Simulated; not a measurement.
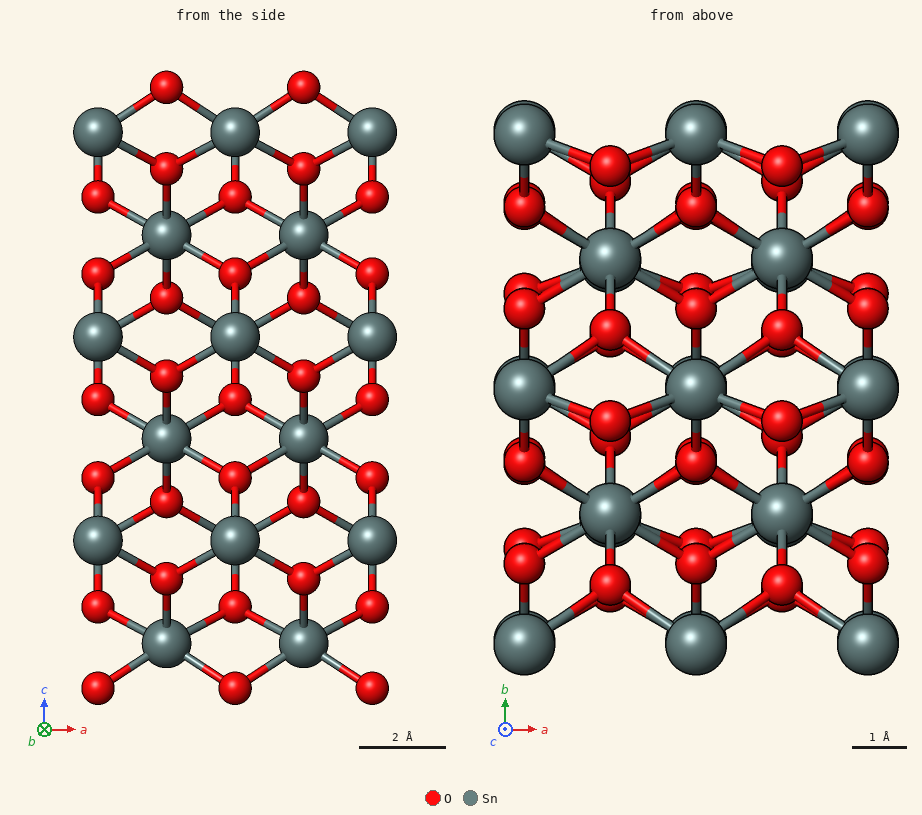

A ball-and-stick picture of a periodic slab, seen from the side and from above. The surface normal points up in side views; the vacuum is left out. 2×2 cells are drawn in the plane, with atoms at the edges repeated.

The cell holds 6 Sn, 12 O. The slab was cut from bulk SnO2 (P4_2/mnm).

### How is each face terminated?

The top face ends in O, the bottom face in O. The two faces are alike.

### Read the thickness off the scale bar.

About 14 Å from the lowest to the highest atom.

### Along which plane was the crystal cut?

(1 0 0).

Computed with an electronic-structure code, DFT PBEsol, scalar-relativistic, plane waves, PAW. Settings: plane waves up to 420 eV, an 8×6×1 grid in reciprocal space, Gaussian smearing of 0.05 eV, no spin polarisation.

### State the positions of the band edges relative to the top vacuum level.

The valence edge lies 8.03 eV below it (ionisation potential) and the conduction edge 6.65 eV (electron affinity). These are Kohn-Sham band edges, only estimates of the true removal and addition energies, and on cut faces they can belong to dangling-bond states in place of the bulk bands.

The initial geometry was a structure based on an entry of the Crystallography Open Database, from which, or from its relaxed cell, a slab was cut. The atoms were relaxed in a fixed cell with the program, DFT PBEsol, scalar-relativistic, plane waves, PAW.

The PBEsol relaxation behind this (18 atoms in its input) took 3.4 min of wall time on 2 threads of Intel Xeon Platinum 8488C (Sapphire Rapids), with a peak memory of 1.2 GiB. Command: `dft run input.yaml --threads 2 --pin off --max-ram 5120MiB --backend cpu --events-out ev --progress --plain --runs-dir out`. The host was shared, and the program was a development build.
